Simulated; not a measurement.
Consider Sb.

Input file:

```
crystal:
  lattice:
    - [2.150600332, 1.2416496806, 3.744]
    - [-2.150600332, 1.2416496806, 3.744]
    - [0.0, -2.4832993611, 3.744]
  atoms:
    - { symbol: Sb, position: [0.1933709927, 0.1933709927, 0.3141780145] }
    - { symbol: Sb, position: [0.76636, 0.76636, 0.76636] }
basis:
  ecutwfc: 420
kpoints:
  mp_grid: { grid: [12, 12, 12] }
hamiltonian:
  xc: pbe
scf:
  occupations: { method: gaussian, width: 0.15 }
output:
  forces: true
  stress: true
  eigenvalues: true
  write_density: true
  write_potential: true
  elf: true
  volumetric_format: npy
```

Launched as:

```sh
dft run input.yaml --threads 1 --pin off --max-ram 2560MiB --backend cpu --events-out ev --progress --plain --runs-dir out
```

Below, planes, directions and counts refer to the conventional cell (a = 7.45 Å, b = 4.30 Å, c = 4.49 Å, α = 90.00°, β = 123.56°, γ = 90.00°).

Space group C2/m; changed on purpose from its base cell (atom 1 (Sb) moved by (-0.300, +0.000) A along y and z); not relaxed (largest force 1.6 eV/Å); computed pressure about 5 GPa in this cell.

Method: DFT PBE, scalar-relativistic, plane waves, PAW.

**What can the converged valence pseudo-density and electron localisation function tell about the bonding?**

Sb–Sb (2.65 Å): ρ at the midpoint is about 0.5 e/Å³; the ELF peaks at about 0.65 between the atoms.

**Does the calculation make it a metal, or give it a gap?**

It has no gap at the Fermi level at this level of theory.

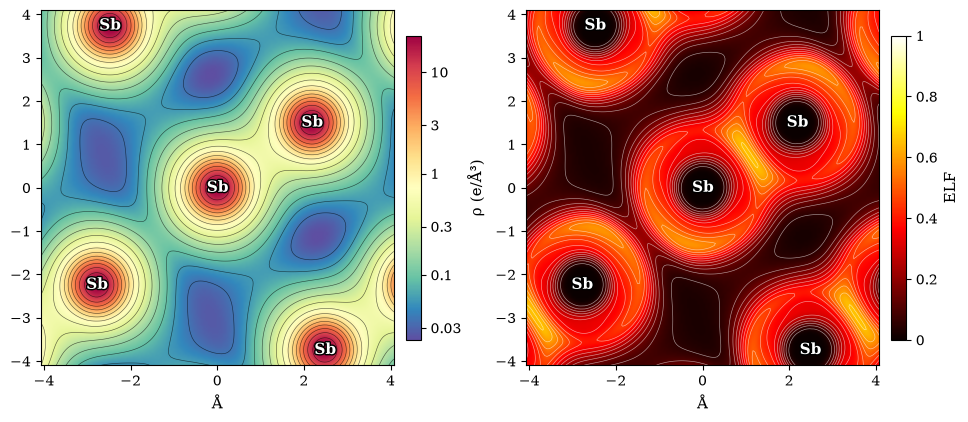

Computed valence pseudo-density and electron localisation function on the (010) plane of the conventional cell, in this order. 

Core electrons are frozen (PAW), and the valence fields are smoothed inside the atomic spheres.

Run time: the PBE single point behind this (2 atoms in its input) took 32 s (wall time) on one thread of Arm Neoverse V2, with a peak memory of 0.63 GiB. The host was shared, and the program was a development build.
